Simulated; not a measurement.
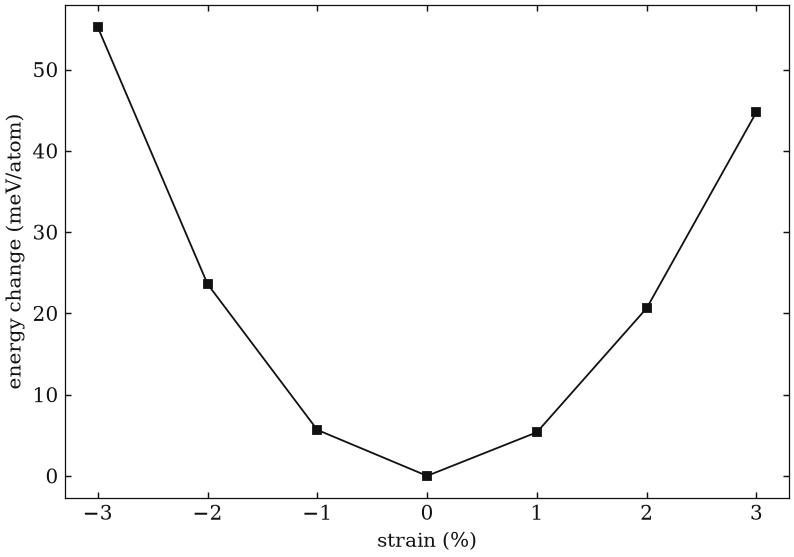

The plot gives the computed energy change against strain for BePd, space group Pm-3m (No. 221).

The given structure:
```yaml
crystal:
  lattice:
    - [2.82876, 0.00000, 0.00000]
    - [0.00000, 2.82876, 0.00000]
    - [0.00000, 0.00000, 2.82876]
  atoms:
    - { symbol: Be, position: [0.00000, 0.00000, 0.00000] }
    - { symbol: Pd, position: [0.50000, 0.50000, 0.50000] }
```

Computed with an electronic-structure code: energy, stress and cell of a relaxed crystal along a series of strains, atoms and what the cell freedom names relaxed within the symmetry; stress is positive in compression; plane waves with PAW datasets, Γ-centred k mesh; energies extrapolated to zero smearing. Level: PBE, no spin polarisation.

```csv
setting,value
wave cutoff,420 eV
k mesh,14×14×14
occupations,Gaussian
smearing width,0.1 eV
strain kind,isotropic
cell freedom,"cell held, all vectors scaled"
```

From this curve and the settings, what does the calculation give for the stress xx at the same points?

The stress xx falls from 19.56 GPa at strain −3 % to −12.57 GPa at 3 %, and changes sign near 0 %.

```json
{"strain (%)": "-3", "stress xx (GPa)": "19.56"}
{"strain (%)": "-2", "stress xx (GPa)": "12.08"}
{"strain (%)": "-1", "stress xx (GPa)": "5.59"}
{"strain (%)": "0", "stress xx (GPa)": "-0.02"}
{"strain (%)": "1", "stress xx (GPa)": "-4.86"}
{"strain (%)": "2", "stress xx (GPa)": "-9.01"}
{"strain (%)": "3", "stress xx (GPa)": "-12.57"}
```

Cost: 7 timed runs behind this (PBE single point; inputs of 2 atoms) took 1.2 to 2.7 s of wall time each (median 1.2 s), on one thread (processor not recorded). The program was a development build.
